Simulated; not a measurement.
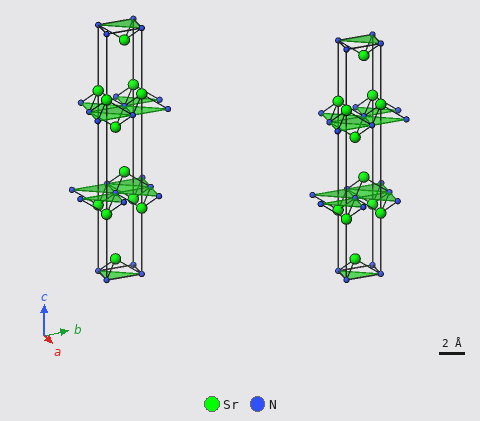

Two geometries of solid Sr$_{2}$N (set up in R-3m), drawn at one scale. One is the start of a relaxation, the other its converged end. The picture is a polyhedral view of the conventional cell (3 times the calculation's cell), seen slightly off an axis. Lengths and directions refer to the drawn axes.

Theory: DFT PBE, scalar-relativistic, plane waves, PAW. Set-up: plane-wave cutoff 420 eV; k-point mesh 15 × 15 × 15; occupations gaussian; smearing width 0.1 eV; no spin polarisation; cell and atoms relaxed; force threshold 0.005 eV/Å; at most 80 steps.

Question: Which geometry has the lower energy?

Answer: The left one is the relaxed one. The largest moves relative to the cell, 0.082 Å, are those of Sr atoms. N stays in place. The volume changes by +11.8 %, with a = b 3.762 → 3.850 Å (+2.3 %), c 19.589 → 20.912 Å (+6.8 %). Some distances before and after: N–Sr 2.563 → 2.611 Å, Sr–Sr 3.481 → 3.529 Å. The space group stays R-3m (No. 166). After 4 accepted moves (8 points after the start) the energy has fallen by 32.3 meV per atom. Largest force component: 0.023 eV/Å at the start, 0.0012 eV/Å at the end. The pressure goes from 3.41 to 0.03 GPa. The line search rejected the trial steps at points 2, 4 of the run. At 2 points the geometry stayed and the basis and grid were re-selected for the new cell (energy shift of 3.6 meV per atom at most each time). The run took roughly 5 core-minutes on a shared host.
